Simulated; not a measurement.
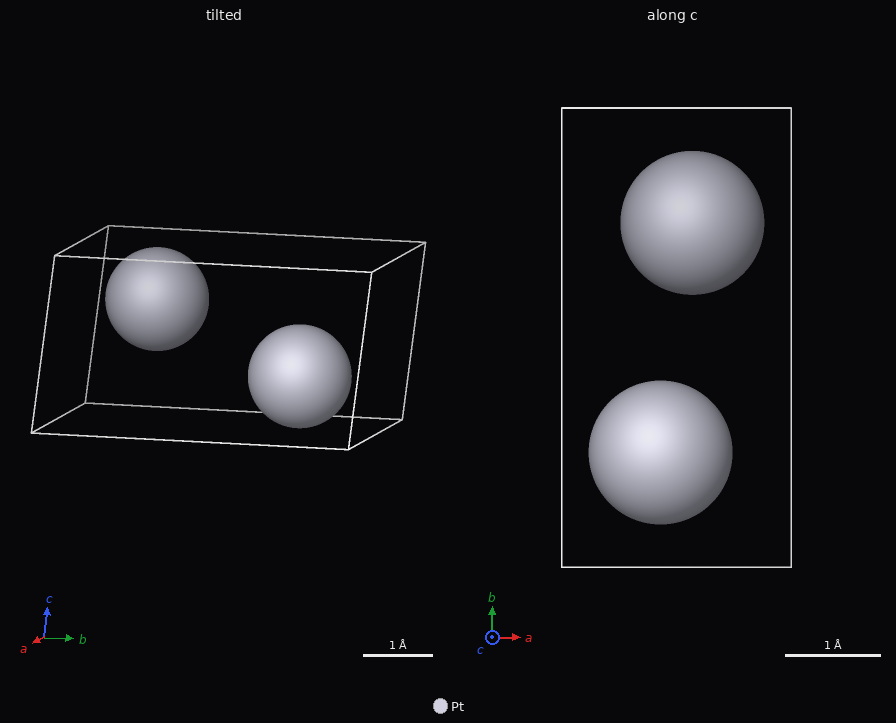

Drawn in the spheres-only manner and seen slightly off an axis and along the c axis. Atoms at the boundary of the conventional unit cell (the box) are drawn once for each face, edge or corner they touch.

Cell parameters: a = 2.68 Å, b = 4.84 Å, c = 2.69 Å, α = 90.00°, β = 115.48°, γ = 90.00°.

### What is the number of atoms per cell?

2 (platinum), counting shared atoms by their share.

### Name the space group.

P2_1/m (No. 11), with Pt on 2e.

The structure was taken from a structure listed in the Materials Project. The cell was then strained or its atoms displaced on purpose. It was run through an electronic-structure code as a DFT input.

At this level of theory the cell isn't at rest (stretched, at -6 GPa), so its distances can differ from those at equilibrium, the more so the softer the solid.

Timing: the PBEsol single point behind this (2 atoms in its input) took 39 s (wall time) on one thread (processor not recorded). The program was a development build.
